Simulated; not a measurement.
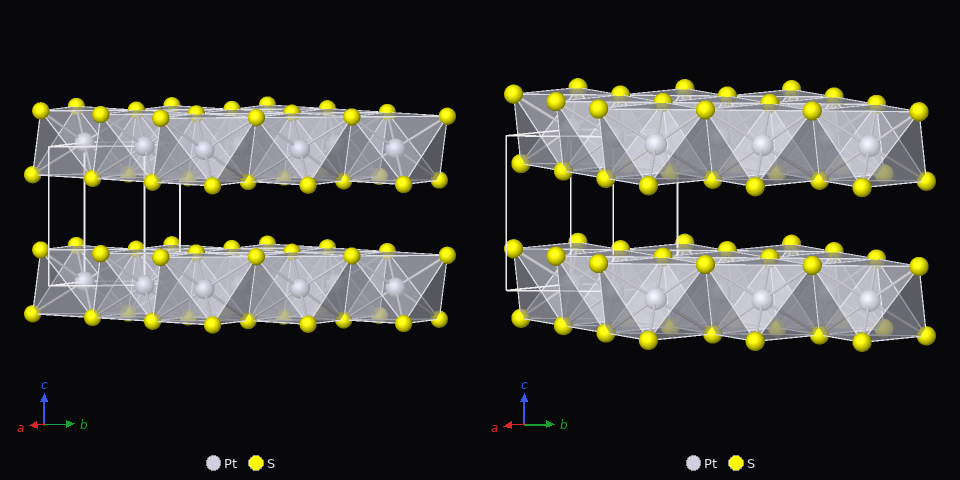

Polyhedra are drawn about Pt (bonds: Pt–S below 2.7 Å); other atoms are plain spheres. Two views of the same piece.

System PtS2 (space group P-3m1, No. 164); source of the atomic positions: the end point of a relaxation with DFT, r2SCAN+rVV10, plane waves, PAW.

Sharing among the drawn polyhedra:

```tsv
site	polyhedron	corner-sharing neighbours	edge-sharing	face-sharing	bond (Å)
Pt	PtS6 octahedron	0	6	0	2.39
```

They form layers of edge-sharing octahedra parallel to (001).

Timing: the r2SCAN+rVV10 relaxation behind this (3 atoms in its input) took 38 s of wall time on 2 threads of AMD EPYC 7R13 (Zen 3), with a peak memory of 0.76 GiB. The host was shared, and the program was a development build.
